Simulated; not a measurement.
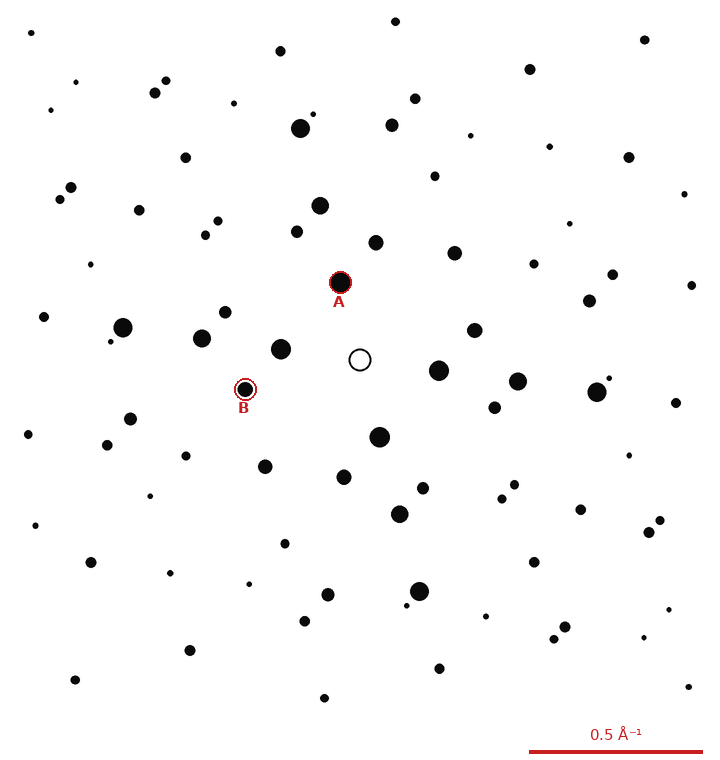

The pattern is a kinematic simulation for 80 kV electrons (no multiple scattering; isotropic B = 0.8 Å²). Two individuals of a reflection twin are superposed (a geometric construction: whether this twin forms is not tested). Crystal: Na2CuP, space group Cmcm (No. 63), a = 8.67 Å, b = 6.98 Å, c = 5.30 Å, zone axis [012]. Structure: the input geometry of an electronic-structure calculation (not necessarily at equilibrium).

```json
{"atom": "Cu", "site": "4b", "symmetry": "2/m..", "x": "0.5000", "y": "0.0000", "z": "0.0000"}
{"atom": "P", "site": "4c", "symmetry": "m2m", "x": "0.5000", "y": "0.7405", "z": "0.2500"}
{"atom": "Na", "site": "8g", "symmetry": "..m", "x": "0.8273", "y": "0.8588", "z": "0.2500"}
```

In the first individual spot A is -2 0 0 and spot B is 0 -2 1.

**On which plane is the crystal twinned?**

(2-21). The spot positions of the combined pattern are mirror-symmetric about the row through 2 -2 1 (d = 2.419 Å), which both individuals share, while a single individual has only symmetry 2mm without that mirror line. Friedel's law adds a mirror line at right angles, along which no low-index reflection lies.

**Which other reflections coincide?**

Within the frame only the reflections of the common row coincide.

Cost: the run behind this (8 atoms in its input) took 33 s of wall time on 2 threads of Intel Xeon Platinum 8259CL (Skylake/Cascade Lake), with a peak memory of 0.71 GiB. Launch command: `dft run input.yaml --threads 2 --pin off --max-ram 5120MiB --backend cpu --events-out ev --progress --plain --runs-dir out`. The host was shared, so the time is rough. The program was a development build.
